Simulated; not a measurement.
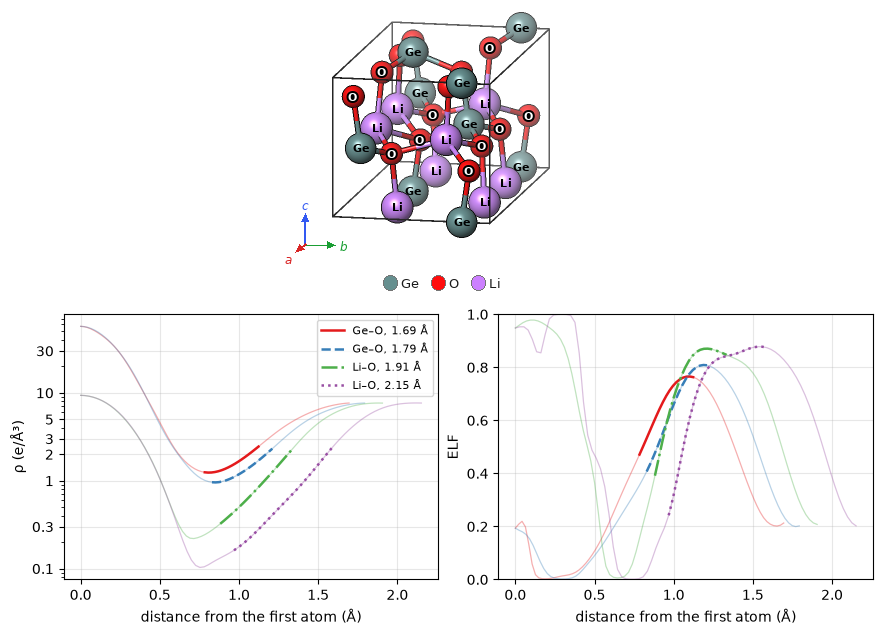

The picture shows: Li2GeO3. Valence pseudo-density and electron localisation function along straight lines between neighbouring atoms. Thin, pale parts lie inside the atomic spheres. The structure is drawn too.

Space group Cmc2₁; not relaxed (largest force 1.0 eV/Å); computed pressure about 6 GPa in this cell.

Method: DFT, PAW plane waves, PBEsol.

The density is the valence pseudo-density of a PAW calculation; it isn't the true density close to the nuclei.

### What can be read from the curves?

Ge–O (1.69 Å): ρ at the midpoint is about 1.3 e/Å³; the ELF peaks at about 0.75 in the valence shell of O, 0.6 Å from its nucleus, and is about 0.55 at the midpoint.
Ge–O (1.79 Å): the density is about 0.98 e/Å³ at the midpoint; the ELF peaks at about 0.80 in the valence shell of O, 0.6 Å from its nucleus, and is about 0.50 at the midpoint.
Li–O (1.91 Å): the density is about 0.42 e/Å³ at the midpoint; the ELF peaks at about 0.85 in the valence shell of O, 0.7 Å from its nucleus, and falls to about 0 next to Li: an ionic contact with no shared pair.
Li–O (2.15 Å): ρ at the midpoint is about 0.23 e/Å³; the ELF peaks at about 0.90 in the valence shell of O, 0.6 Å from its nucleus, and falls to about 0 next to Li; a largely ionic contact.

Run time: the run behind this (12 atoms in its input) took 2.9 min of wall time on one thread of Intel Xeon Platinum 8559C (Emerald Rapids). The command was `dft run input.yaml --threads 1 --pin off --max-ram 2560MiB --backend cpu --events-out ev --progress --plain --runs-dir out`. The host was shared, so the time is rough. The program was a development build.
